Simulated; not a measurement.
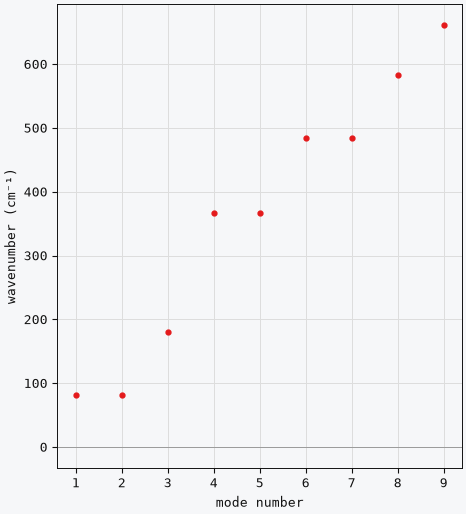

The plot gives the computed zone-centre optical phonon frequencies (the three acoustic modes are left out) for TaN, space group P6_3mc (No. 186).

The given structure:
```cif
data_structure
_symmetry_space_group_name_H-M 'P 1'
_symmetry_Int_Tables_number 1
_cell_length_a 3.1259
_cell_length_b 3.1259
_cell_length_c 6.0865
_cell_angle_alpha 90.000
_cell_angle_beta 90.000
_cell_angle_gamma 120.000
_cell_volume 51.50
loop_
_atom_site_label
_atom_site_type_symbol
_atom_site_fract_x
_atom_site_fract_y
_atom_site_fract_z
_atom_site_occupancy
Ta1 Ta 0.33333 0.66667 0.03058 1
Ta2 Ta 0.66667 0.33333 0.53058 1
N1 N 0.33333 0.66667 0.35442 1
N2 N 0.66667 0.33333 0.85442 1
```

Computed with an electronic-structure code: harmonic phonon frequencies at the zone centre with atoms at rest in the given cell, without the long-range term of polar modes, the three translations left out, imaginary frequencies are negative; plane waves with PAW datasets, Γ-centred k mesh. Level: PBE, no spin polarisation.

```tsv
setting	value
wave cutoff	420 eV
k mesh	18×18×8
occupations	Fermi–Dirac
smearing width	0.15 eV
volume relative to the relaxed cell	0.98
phonon method	linear response
```

This calculation gives: highest mode 661.0 cm⁻¹ and lowest optical mode 81.0 cm⁻¹.

Now the cell is expanded by 4.1 % in volume, to 13.40 Å³/atom, with its shape relaxed. How do these quantities change?

The highest mode falls from 661.0 to 613.1 cm⁻¹ (−7.2 %) and the lowest optical mode rises from 81.0 to 87.8 cm⁻¹ (+8.4 %). The shift of the highest mode amounts to a Grüneisen parameter of 1.88.

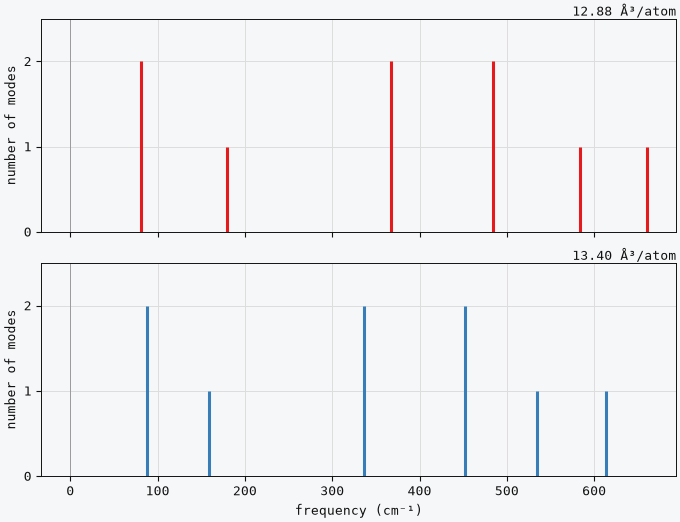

The two results together.

For both, limits of the calculation: metal sensitive to the k mesh.

Time and hardware: two timed runs behind this (PBE phonon) took 10 min of wall time each, on one thread of Intel Xeon Platinum 8375C (Ice Lake). Launch command: `dft run input.yaml --threads 1 --pin off --max-ram 3072MiB --backend cpu --events-out ev --progress --plain --runs-dir out`. The hosts were shared with other jobs. The program was a development build.
